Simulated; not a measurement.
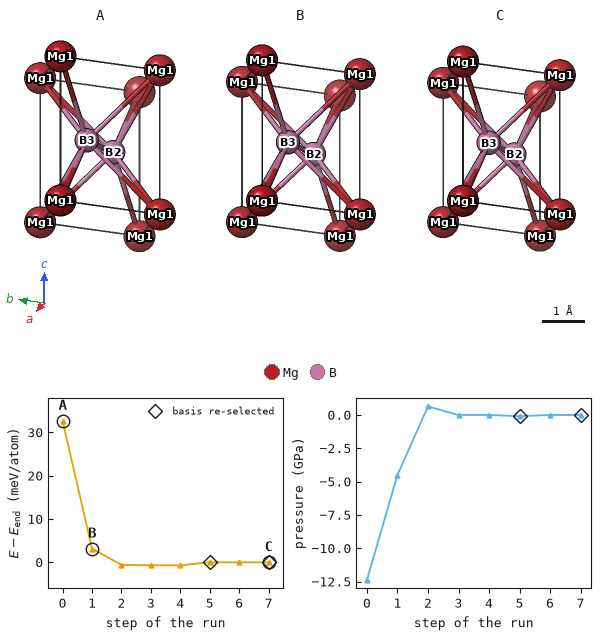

Frames of a relaxation of crystalline MgB2 (set up in P6/mmm), marked on the history of the run. Style: ball-and-stick. Shown: the cell of the calculation, from a free direction.

The run lets cell and atoms move.

All numbers below come from Kohn-Sham DFT of a periodic cell, LDA with D3(BJ), built-in PAW.

Input
```yaml
crystal:
  lattice:
    - [3.085, 0.0, 0.0]
    - [-1.5425, 2.6716883707, 0.0]
    - [0.0, 0.0, 3.523]
  atoms:
    - { symbol: Mg, position: [0.0, 0.0, 0.0] }
    - { symbol: B, position: [0.6666666667, 0.3333333333, 0.5] }
    - { symbol: B, position: [0.3333333333, 0.6666666667, 0.5] }
hamiltonian:
  xc: lda
  pseudopotentials: { kind: paw }
  dispersion: d3bj
kpoints:
  mp_grid: { grid: [10, 10, 8] }
scf:
  occupations: { method: tetrahedron }
output:
  forces: true
  stress: true
relax:
  f_tol: 0.01
  max_steps: 40
  cell: { stress_tol: 0.05 }
```

Run as
```bash
dft run input.yaml --threads 2 --pin off --max-ram 5632MiB --backend cpu --events-out ev --progress --plain --runs-dir out
```

What happens along the run?

Answer. No atom moves by more than 0.005 Å relative to the cell. Cell: a = b 3.085 → 3.007 Å (−2.5 %), c 3.523 → 3.404 Å (−3.4 %). Volume −8.2 %. Among the contacts that change: Mg1–B2 2.505 → 2.431 Å, B2–B3 1.781 → 1.736 Å. The space group stays P6/mmm (No. 191). After 5 accepted moves (7 points after the start) the energy has fallen by 32.7 meV per atom. All forces vanish by symmetry, so only the cell relaxes. Pressure: −12.36 GPa at the start and 0.00 GPa at the end. The SCF was repeated twice at an unchanged geometry on a basis and grid sized afresh for the cell, which shifted the energy by 0.7 meV per atom at most. Energy changes below include the shifts from bases selected anew. From step 0 to 1: volume −5.7 %, energy −29.5 meV per atom. From step 1 to 7: volume −2.7 %, energy −3.2 meV per atom.

The LDA+D3(BJ) cell relaxation behind this (3 atoms in its input) took 7.2 s of wall time on 2 threads of Intel Xeon at 2.7 GHz, with a peak memory of 0.32 GiB. The host was shared with other jobs. The program was a development build.
